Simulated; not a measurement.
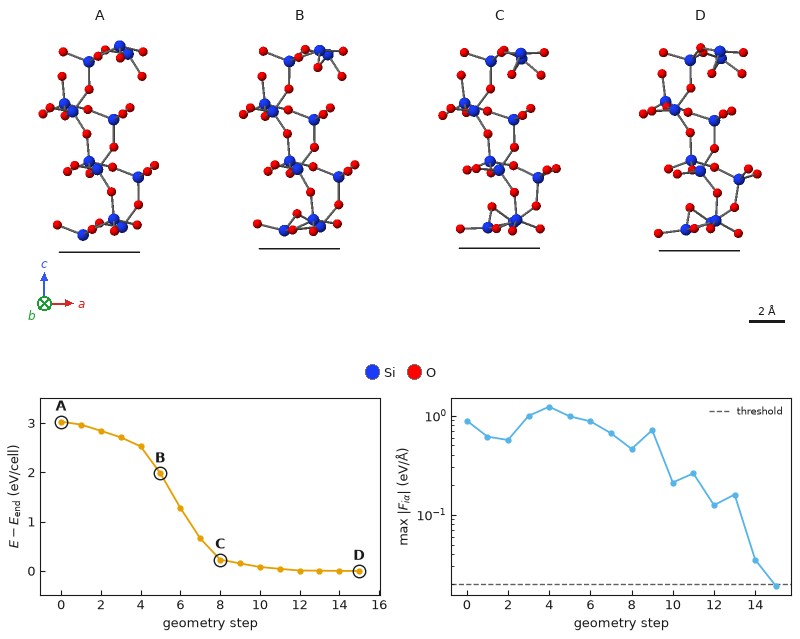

Frames of a relaxation of a slab of composition Si₆O₁₁ (cut from the P3_121 phase), marked on the history of the run. A ball-and-stick model of the cell of the calculation, outlined in the plane, without the vacuum (origin shifted), seen along the b axis.

Case: (1 0 1) slab, atoms relaxed. The slab is the (1 0 1) face of SiO2.

Method: DFT r2SCAN, scalar-relativistic, plane waves, PAW. (plane-wave cutoff 500 eV; k-point mesh 6 × 4 × 1; occupations gaussian; smearing width 0.05 eV; no spin polarisation; dipole correction; atoms relaxed in a fixed cell; force threshold 0.02 eV/Å; at most 60 steps)

Q: What happens along the run?

A: The largest moves relative to the structure's centre, 1.06 Å, are those of O atoms. Largest moves by element: O 1.06 Å, Si 0.68 Å. The cell doesn't change. Among the contacts that change: Si–Si 3.065 → 2.286 Å, O–Si 1.616 → 1.667 Å, O–Si 1.616 → 1.645 Å, O–Si 1.612 → 1.604 Å. Bond angles that change, for instance: Si–O–Si 143.4° → 86.8°, Si–O–Si 143.4° → 165.1°, Si–O–Si 143.4° → 157.0°. After 15 geometry steps the energy has fallen by 3.029 eV per cell of the calculation. Largest force component: 0.89 eV/Å at the start, 0.019 eV/Å at the end. From step 0 to 5: O atoms move most (0.57 Å), energy −1.051 eV per cell of the calculation. From step 5 to 8: O atoms move most (0.54 Å), energy −1.747 eV per cell of the calculation. From step 8 to 15: O atoms move most (0.32 Å), energy −0.230 eV per cell of the calculation.

The r2SCAN relaxation behind this (34 atoms in its input) needed 28 min of wall time on 4 threads of Arm Neoverse V2, with a peak memory of 4.4 GiB. Command: `dft run input.yaml --threads 4 --pin off --max-ram 10240MiB --backend cpu --events-out ev --progress --plain --runs-dir out`. The host was shared, so the time is rough. The program was a development build.
